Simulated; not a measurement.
# Band-structure calculation of Cu₂O (part 1 of 2)

- system: Cu₂O (Cmme, 6 atoms in the cell)
- method: DFT, r2SCAN, plane waves, PAW, no spin polarisation

The structure derives from an entry of the Crystallography Open Database. The geometry comes from this level: r2SCAN (a point of a series of strains). It belongs to a series of runs on one base structure; here: shear_xy strain +1.5%. Figures and captions count atoms from 1; the log counts them from 0 in places.

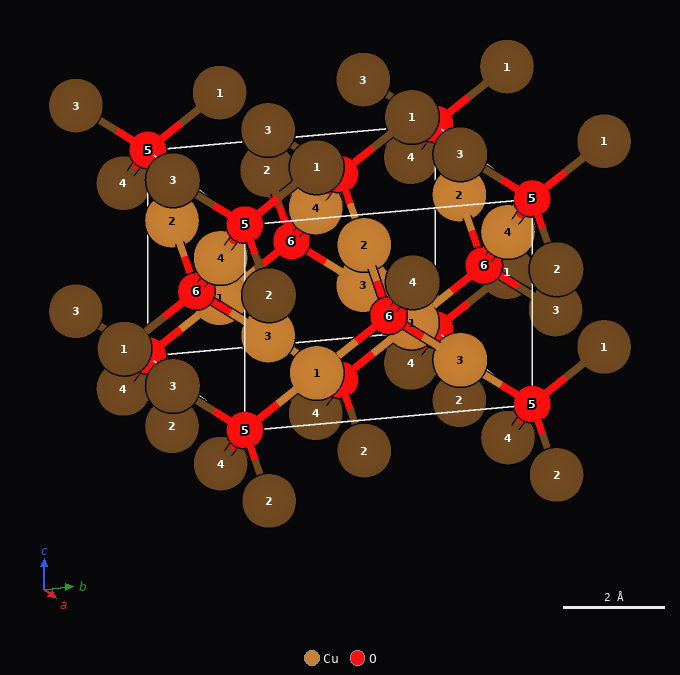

**Figure 1.** The structure (ball-and-stick view of the cell 2 times as large as that of the calculation, set on its symmetry axes, seen slightly off an axis; neighbours outside the cell are drawn fainter; atoms are numbered from 1 in the order of the input).

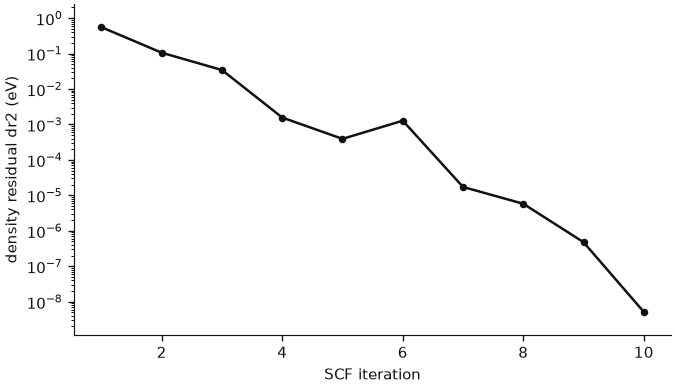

**Figure 2.** Convergence of the self-consistent field: density residual dr2 against the SCF iteration. The residual comes down, with one marked jump up, by a factor of about 3, at step 6.

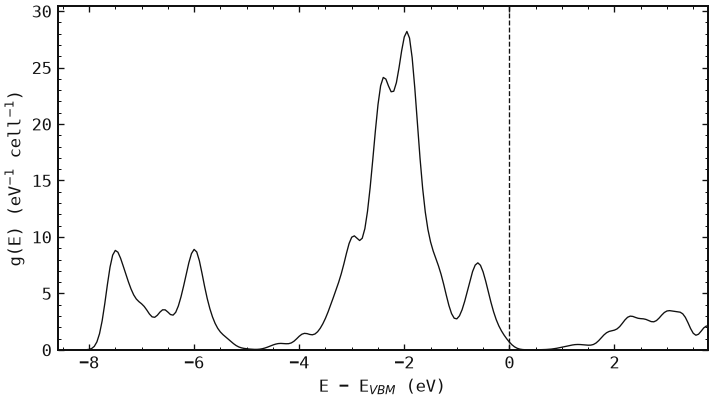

**Figure 3.** Density of states (the curve is built from the levels of the k mesh with Gaussians 0.3 eV wide, which also blur the band edges), with energies from the valence-band top. There is a gap of 0.78 eV on the k-point mesh. Small ripples come from the finite k-point mesh.

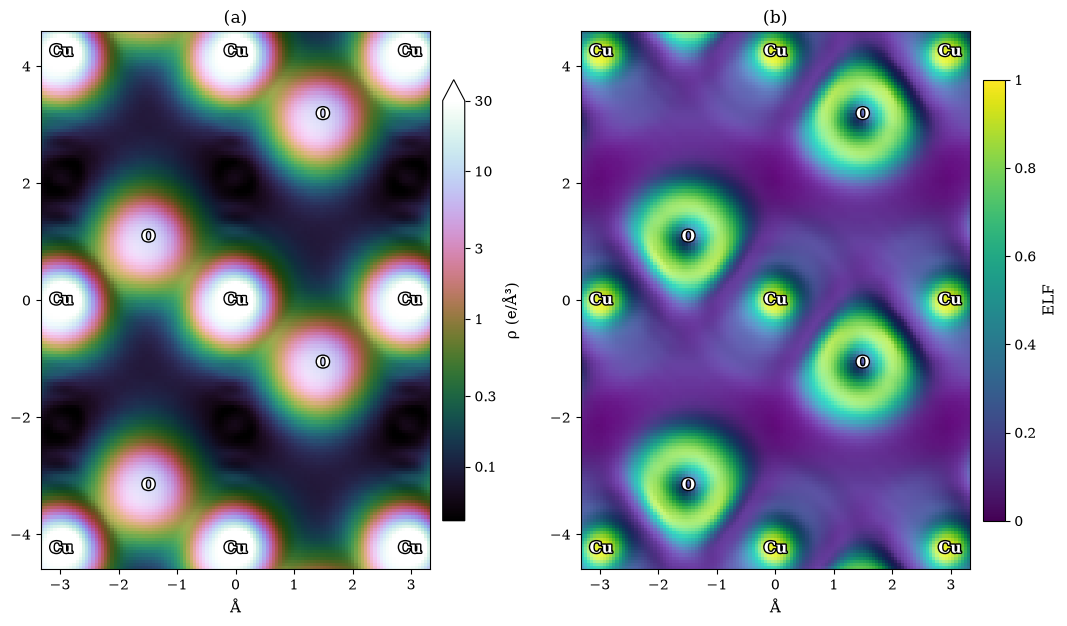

**Figure 4.** (a) valence pseudo-density; (b) electron localisation function on the (010) plane of the conventional cell. The section cuts through Cu and O sites. Cu–O (1.84 Å): ρ at the midpoint is about 0.83 e/Å³; the ELF is about 0.25 at the midpoint. Away from the nuclei the density in this plane falls to 0.04 e/Å³ at its lowest. The strong features right at Cu lie inside the PAW spheres (semicore, d or f shells) and say nothing about bonding. In a PAW calculation such maps are meaningful between the atoms, not at the nuclei.

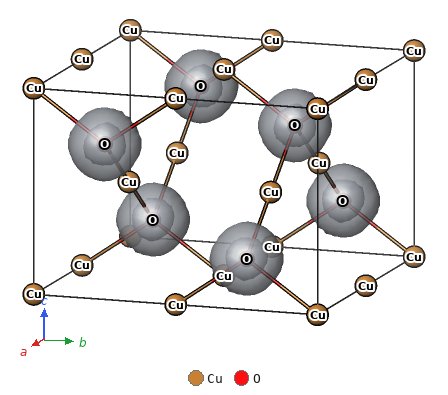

**Figure 5.** Isosurface of the ELF at 0.75 (grey), seen slightly off an axis. Core shells and regions of very low density are left out. Sticks mark near contacts. The outline is the cell set on symmetry axes. Values along some short contacts: Cu–O (1.84 Å): the ELF is about 0.25 at the midpoint.

The input and output of the run follow.

Input:
```yaml
crystal:
  lattice:
    - [4.2460804697, 0.0324825156, 0.0]
    - [0.0324825156, 4.2460804697, 0.0]
    - [0.0, 0.0, 4.2460804697]
  atoms:
    - { symbol: Cu, position: [0.25, 0.25, 0.25] }
    - { symbol: Cu, position: [0.25, 0.75, 0.75] }
    - { symbol: Cu, position: [0.75, 0.75, 0.25] }
    - { symbol: Cu, position: [0.75, 0.25, 0.75] }
    - { symbol: O, position: [0.0, 0.0, 0.0035489454] }
    - { symbol: O, position: [0.5, 0.5, 0.4964510546] }
kpoints:
  mp_grid: { grid: [6, 6, 6] }
  band_path:
    path: [[0.0, 0.0, 0.0], [0.0, 0.5, 0.0], [0.5, 0.5, 0.0], [0.5, 0.5, 0.5]]
    npoints: 1
hamiltonian:
  xc: r2scan
scf:
  occupations: { method: fixed }
  n_extra_bands: 5
output:
  forces: true
  stress: true
  eigenvalues: true
  write_density: true
  write_potential: true
  elf: true
  volumetric_format: npy
```

Launch command:
```bash
dft run input.yaml --threads 4 --pin off --max-ram 5529MiB --backend cpu --events-out ev --progress --plain --runs-dir out
```

The program's output:
```
scf.n_extra_bands = 5 over 44 filled bands (N_el = 88.0): the run solves 49 bands
Engine: dft, aarch64-unknown-linux-gnu
Pseudopotentials: kind: paw
Pseudopotential: Cu, paw, valence charge 19, recommended cutoff 500 eV (meta_gga), Cu.paw
Pseudopotential: O, paw, valence charge 6, recommended cutoff 500 eV (meta_gga), O.paw
Functional definition: r2SCAN
  parameter k0 = 0.174
  parameter k1 = 0.065
  parameter a1 = 4.9479
  exchange = r2scan_x(k0 = k0, k1 = k1, a1 = a1)
  correlation = r2scan_c
Crystal: 6 atoms, lattice volume = 76.549 Å³
Basis set: ecut = 500 eV, 1935 PW (Γ), exchange–correlation on 128×128×128 points (64 copies of the dense FFT grid, shifted against one another)
Bands: 49, of which v1, the nominal top of the filled ones, is band 44 counted from 1 (43 counted from 0)
Symmetry: 8 space group operations
Space group: Cmme (ITA 67), of the structure as read, at distance tolerance 4.2e-5 Å
k-points: 52 of 216
Non-local potential: Cu, projectors of the file, l = 0: 3, l = 1: 2, l = 2: 3, l = 3: 1
Non-local potential: O, projectors of the file, l = 0: 2, l = 1: 2, l = 2: 1
PAW form: soft (Blöchl's): semilocal exchange-correlation on the pseudo side does not see the compensation charge
PAW frozen core: Cu, regenerated for the run's functional (the file was generated under x = pbe(κ = 0.804, μ = 0.2195149727645171), c = pbe(β = 0.06672455060314922))
PAW frozen core: O, regenerated for the run's functional (the file was generated under x = pbe(κ = 0.804, μ = 0.2195149727645171), c = pbe(β = 0.06672455060314922))
PAW one-centre angular grid: Cu, 590 points (default); XC on 160 Gauss nodes
PAW one-centre angular grid: O, 302 points (default); XC on 160 Gauss nodes
Initial density: superposition of atomic densities (neutral atoms: chi_scale 0, normalization atom), corrected by the library's trained network
Initial wavefunctions: pseudopotential atomic-orbital guess
Functional: x = r2scan, c = r2scan; τ floored in thin density (d = 2e-4 eV/Å³)
SCF iter   1: F=—  HF=-27659.900076 eV  |F-HF|=—  |Δ(HF+E_count)|=         —  Δρ=3.50e-2  dr2=5.56e-1  dr2_τ=1.18e-1  ethr=1.77e-3  ⟨swp⟩=4.8  Hψ=8426  notcnv=0  defer=142
preconditioner: auto → Resta (q_TF=auto, 2.792 Å⁻¹)  ε∞=14.7  [insulator: Δε(μ)=0.765 eV  Ē_g=8.585 eV  n_scr=26 (ndim 8)  ℏωp=31.8 eV  f_vac=0.021  ε∞_Penn≈14.7]
SCF iter   2: F=—  HF=-27659.894163 eV  |F-HF|=—  |Δ(HF+E_count)|=   5.91e-3  Δρ=1.69e-2  dr2=1.06e-1  dr2_τ=6.02e-3  ethr=6.32e-4  ⟨swp⟩=2.2  Hψ=4293  notcnv=0  defer=109
SCF iter   3: F=—  HF=-27659.846701 eV  |F-HF|=—  |Δ(HF+E_count)|=   4.75e-2  Δρ=7.79e-3  dr2=3.44e-2  dr2_τ=6.48e-4  ethr=1.20e-4  ⟨swp⟩=2.3  Hψ=4614  notcnv=0  defer=142
SCF iter   4: F=—  HF=-27659.839768 eV  |F-HF|=—  |Δ(HF+E_count)|=   6.93e-3  Δρ=1.47e-3  dr2=1.57e-3  dr2_τ=6.43e-5  ethr=3.91e-5  ⟨swp⟩=2.0  Hψ=3173  notcnv=0  defer=155
SCF iter   5: F=—  HF=-27659.840424 eV  |F-HF|=—  |Δ(HF+E_count)|=   6.56e-4  Δρ=1.09e-3  dr2=3.93e-4  dr2_τ=2.57e-5  ethr=1.78e-6  ⟨swp⟩=2.1  Hψ=3911  notcnv=0  defer=155
SCF iter   6: F=—  HF=-27659.840755 eV  |F-HF|=—  |Δ(HF+E_count)|=   3.31e-4  Δρ=1.66e-3  dr2=1.28e-3  dr2_τ=8.63e-6  ethr=4.47e-7  ⟨swp⟩=2.0  Hψ=4890  notcnv=0  defer=155  recentre
SCF iter   7: F=—  HF=-27659.840493 eV  |F-HF|=—  |Δ(HF+E_count)|=   2.62e-4  Δρ=1.80e-4  dr2=1.73e-5  dr2_τ=6.03e-7  ethr=4.47e-7  ⟨swp⟩=2.0  Hψ=4555  notcnv=0  defer=154
SCF iter   8: F=—  HF=-27659.840499 eV  |F-HF|=—  |Δ(HF+E_count)|=   5.73e-6  Δρ=1.05e-4  dr2=5.80e-6  dr2_τ=3.13e-7  ethr=1.97e-8  ⟨swp⟩=2.0  Hψ=3942  notcnv=0  defer=52
SCF iter   9: F=—  HF=-27659.840499 eV  |F-HF|=—  |Δ(HF+E_count)|=   3.68e-7  Δρ=2.74e-5  dr2=4.78e-7  dr2_τ=1.02e-8  ethr=6.59e-9  ⟨swp⟩=2.1  Hψ=3949  notcnv=0  defer=52
SCF iter  10: F=-27659.840499 eV  HF=-27659.840499 eV  |F-HF|=1.91e-9  |Δ(HF+E_count)|=   5.45e-8  Δρ=3.38e-6  dr2=5.16e-9  dr2_τ=3.61e-10  ethr=1.14e-10  ⟨swp⟩=12.4  Hψ=17407  notcnv=0
SCF 1 converged in 10 iterations: F = -27659.840499 eV  dr2 = 5.16e-9
  greatest PAW one-centre occupation: 1.000 electrons in one spin orbital (limit 2), on the Cu atom at site 2 (counted from 0), in its partial waves of l = 0
NSCF: frozen V_eff on 4 k-points
SCF converged after 10 iterations
Free energy (F): -27659.840499 eV
Harris-Foulkes:  -27659.840499 eV  (|F-HF|=1.91e-9)
Internal energy: -27659.840499 eV  (E = F + TS)
E sigma→0 (E₀):  -27659.840499 eV
Fermi energy:    10.988835 eV
--- Per-component energies (eV) ---
  E_band       = -1929.851191
  E_kinetic    = 1547.010582
  E_local      = -19722.660744  (includes V_loc(G=0)·N_el)
  E_nonlocal   = 1699.124379
  E_hartree    = 8631.488958
  E_xc         = -474.559488
  E_vxc        = -697.520253  (∫ρ·V_xc dr)
  E_paw        = -7048.372321  (= ΣΔE_a)
  E_vpaw       = -2066.460146  (= ΣTr[D̂ρ^β])
  E_aug_tail   = 0.002547  (compensation charges beyond the density's cutoff)
  E_vtau       = 47.666204  (kinetic-family band-sum trace: ∫τ·v_τ [+ j·A + Jᵃ·Aᵃ] dr)
  E_ewald      = -12290.606099
  E_core_change = -1.268314  (= ΣΔE_core)
  E_smearing   = -0.000000  (= −TS)
  E_closure    = -0.000000  (closes the sum)
  Σ components = -27659.840499   (vs F -27659.840499, Δ=0.00e0)
--- Forces (eV/Å), atoms counted from 1 ---
  atom   1  Cu    -0.00000000    -0.00000000    -0.00000000
  atom   2  Cu     0.00000000    -0.00000000    -0.00000000
  atom   3  Cu    -0.00000000    -0.00000000     0.00000000
  atom   4  Cu     0.00000000    -0.00000000     0.00000000
  atom   5  O      0.00000000     0.00000000    -0.00082620
  atom   6  O     -0.00000000     0.00000000     0.00082620
  max |Σ_I F_I| component: 3.47e-18 eV/Å
--- Stress (GPa, compression-positive) ---
       -0.023139      -0.097081      -0.000000
       -0.097081      -0.023139       0.000000
       -0.000000       0.000000      -0.023599
  P = ⅓ Tr σ = -0.0233 GPa (-0.233 kbar)
--- Band table (eV; the first three rows and the last of 52) ---
```

The r2SCAN single point behind this (6 atoms in its input) took 10 s on 4 threads of Arm Neoverse V1, with a peak memory of 0.63 GiB. The host was shared with other jobs. The program was a development build.
